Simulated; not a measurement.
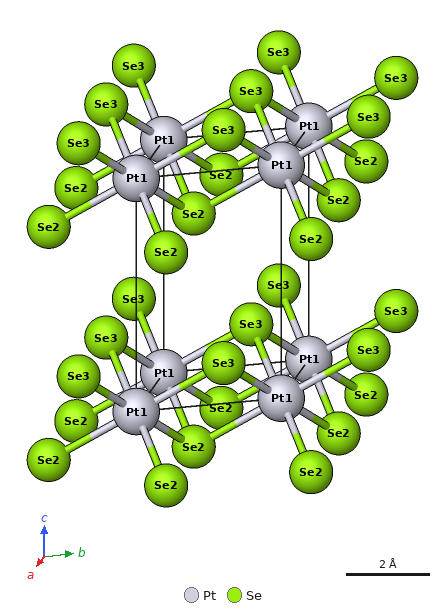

This is crystalline PtSe$_{2}$ (set up in P-3m1). A ball-and-stick model of the cell of the calculation, seen slightly off an axis.

These are results of DFT r2SCAN, scalar-relativistic, plane waves, PAW, not measurements. Settings: plane-wave cutoff 500 eV; k-point mesh 12 × 12 × 6; occupations gaussian; smearing width 0.02 eV; no spin polarisation.

Now this is done to it. Equal strain along all axes, −3.0 %, is applied. The cell is then held and the atoms relaxed.

What does the calculation give for the changed structure?

It costs 32.3 meV per atom. The pressure goes from 0.0 to 5.6 GPa. The principal stresses (compression positive) are 1.9 GPa along c and 7.4 GPa across it. The drawn cell changes as follows: a = b 3.717 → 3.606 Å (−3.0 %), c 5.822 → 5.647 Å (−3.0 %); the volume changes by −8.7 %. The largest moves relative to the cell, 0.092 Å, are those of Se2 and Se3. Se2 goes along −c. Pt stays in place. Some distances before and after: Pt–Se 2.515 → 2.489 Å. The space group stays P-3m1 (No. 164).

Drawn alike, the variant:

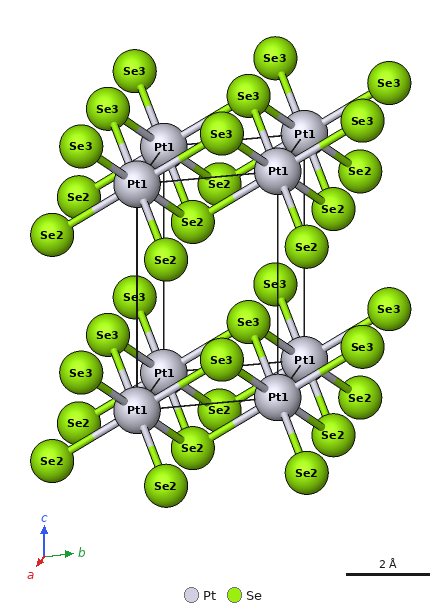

Limits of the set-up: without a dispersion correction the spacing of layers or molecules that only dispersion holds together is unreliable.

Wall times with 3 atoms in the input, where recorded: r2SCAN single point, 26 s; r2SCAN relaxation, 99 s. They ran on one thread of Arm Neoverse V2. Launch command: `dft run input.yaml --threads 1 --pin off --max-ram 2560MiB --backend cpu --events-out ev --progress --plain --runs-dir out`. This isn't a like-for-like benchmark. The hosts were shared with other jobs. The program was a development build.
